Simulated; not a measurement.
**MgS: density, localisation and related maps**

Input file:

```
crystal:
  lattice:
    - [4.0546560487, 0.0, 0.0]
    - [-2.0273280244, 3.5114351418, 0.0]
    - [0.0, 0.0, 6.4907642878]
  atoms:
    - { symbol: Mg, position: [0.6666666667, 0.3333333333, 0.4970164499] }
    - { symbol: Mg, position: [0.3333333333, 0.6666666667, 0.9970164499] }
    - { symbol: S, position: [0.3333333333, 0.6666666667, 0.3779825501] }
    - { symbol: S, position: [0.6666666667, 0.3333333333, 0.8779825501] }
basis:
  ecutwfc: 500
kpoints:
  mp_grid: { grid: [6, 6, 4] }
  band_path:
    path:
      - [[0.0, 0.0, 0.0], [0.5, 0.0, 0.0], [0.33333333, 0.33333333, 0.0], [0.0, 0.0, 0.0], [0.0, 0.0, 0.5], [0.5, 0.0, 0.5], [0.33333333, 0.33333333, 0.5], [0.0, 0.0, 0.5]]
      - [[0.5, 0.0, 0.5], [0.5, 0.0, 0.0]]
      - [[0.33333333, 0.33333333, 0.5], [0.33333333, 0.33333333, 0.0]]
    npoints: 14
hamiltonian:
  xc: r2scan
scf:
  occupations: { method: gaussian, width: 0.02 }
  n_extra_bands: 10
output:
  forces: true
  stress: true
  eigenvalues: true
  populations: true
  dos: { projected: true, de: 0.02, nscf_kmesh: { grid: [9, 9, 6] } }
  bader: true
  write_density: true
  write_potential: true
  elf: true
  volumetric_format: npy
```

Launched as:

```sh
dft run input.yaml --threads 1 --pin off --max-ram 2560MiB --backend cpu --events-out ev --progress --plain --runs-dir out
```

Below, planes, directions and counts refer to the conventional cell (a = 4.05 Å, b = 4.05 Å, c = 6.49 Å, α = 90.00°, β = 90.00°, γ = 120.00°).

Space group P6₃mc; a cell that goes back to a database of computed crystals (as listed there, or changed since), not necessarily the ambient phase.

The calculation used DFT r2SCAN, scalar-relativistic, plane waves, PAW.

In a PAW calculation such maps are meaningful between the atoms, not at the nuclei.

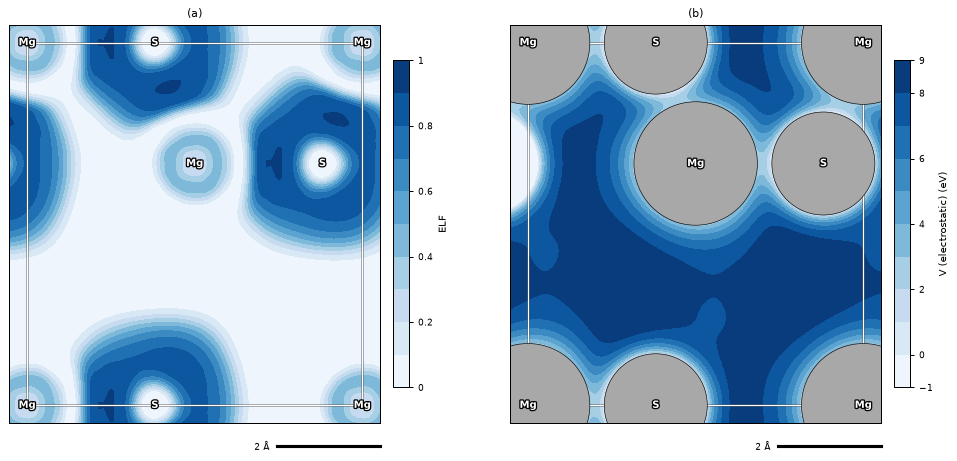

Figure 1. (a) ELF; (b) electrostatic potential energy of an electron on the (110) plane of the conventional cell. Grey discs cover the atomic cores in the potential map.

**Read the bonding off the picture.**

The section cuts through Mg and S sites. Mg–S (2.47 Å): the ELF peaks at about 0.90 in the valence shell of S, 0.9 Å from its nucleus, and falls to about 0.05 next to Mg (an ionic contact with no shared pair). Outside the cores the potential energy rises away from the atoms and is highest about 2.4 Å from the nearest atoms; its zero is arbitrary.

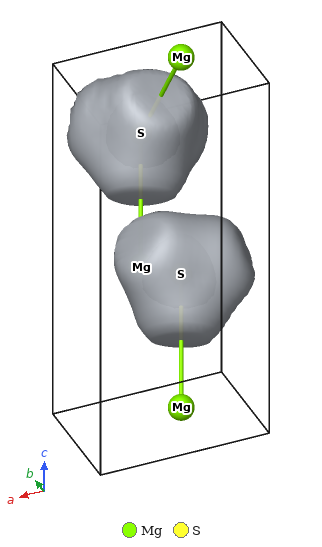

Figure 2. Isosurface of the electron localisation function at 0.8 (grey), seen at an oblique angle. Only the valence region is drawn (cores and ρ < 0.01 e/Å³ removed). Sticks mark near contacts.

**Describe the localisation domains.**

The ELF exceeds this value in two regions wrapped around S (the valence shell of each), counted in one cell of 4 atoms. Regions shared between cells count once.

**Which way does charge flow, and how much by Bader's partition?**

Electrons move from Mg towards S. Bader charges: Mg +1.68 and S −1.68 e.

**Does the calculation give a band gap?**

It is gapped, with a Kohn–Sham gap of 4.0 eV at the computed k-points, an upper bound to the gap of this method.

The r2SCAN single point behind this (4 atoms in its input) took 63 s of wall time on one thread of Arm Neoverse V2. The host was shared, so the time is rough. The program was a development build.
